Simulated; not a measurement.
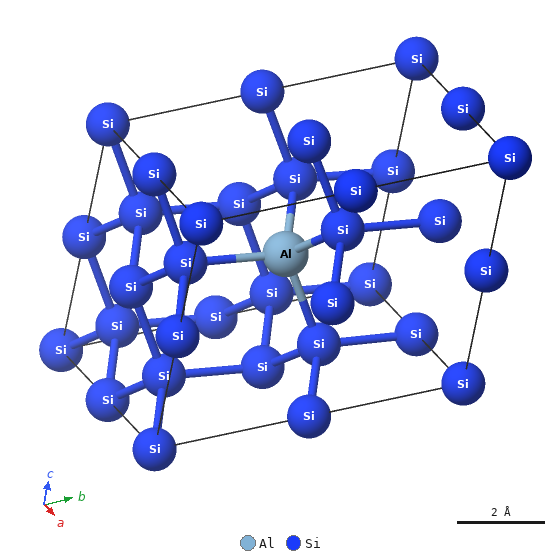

The crystal in a ball-and-stick representation, seen slightly off an axis. The outline marks the supercell. The host is Si, in a cell of 16 sites, and the cell is neutral.

What imperfection does the supercell contain?

Aluminium on a silicon site (a substitutional impurity). It is bonded to four Si in a tetrahedral arrangement at about 2.4 Å.

The numbers come from DFT PBE, scalar-relativistic, plane waves, PAW, using 420 eV cutoff, k-grid 4×4×4, Gaussian smearing of 0.01 eV, collinear spins.

Does the defective cell carry a moment?

No net moment.

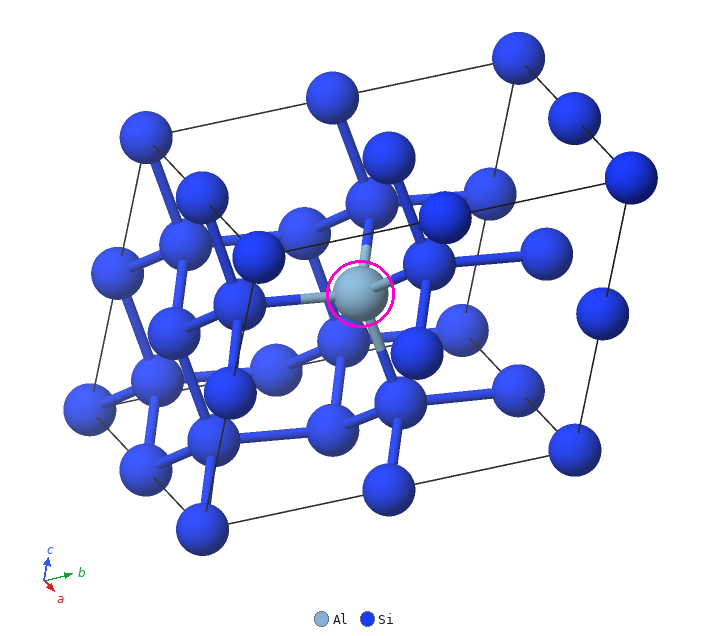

The same cell with a ring at the defect's site.

The atoms were relaxed in the host's cell with the program, DFT PBE, scalar-relativistic, plane waves, PAW.

The PBE relaxation behind this (16 atoms in its input) took 36 s (wall time) on 4 threads of Arm Neoverse V1, with a peak memory of 0.81 GiB. The machine was shared, and the program was a development build.
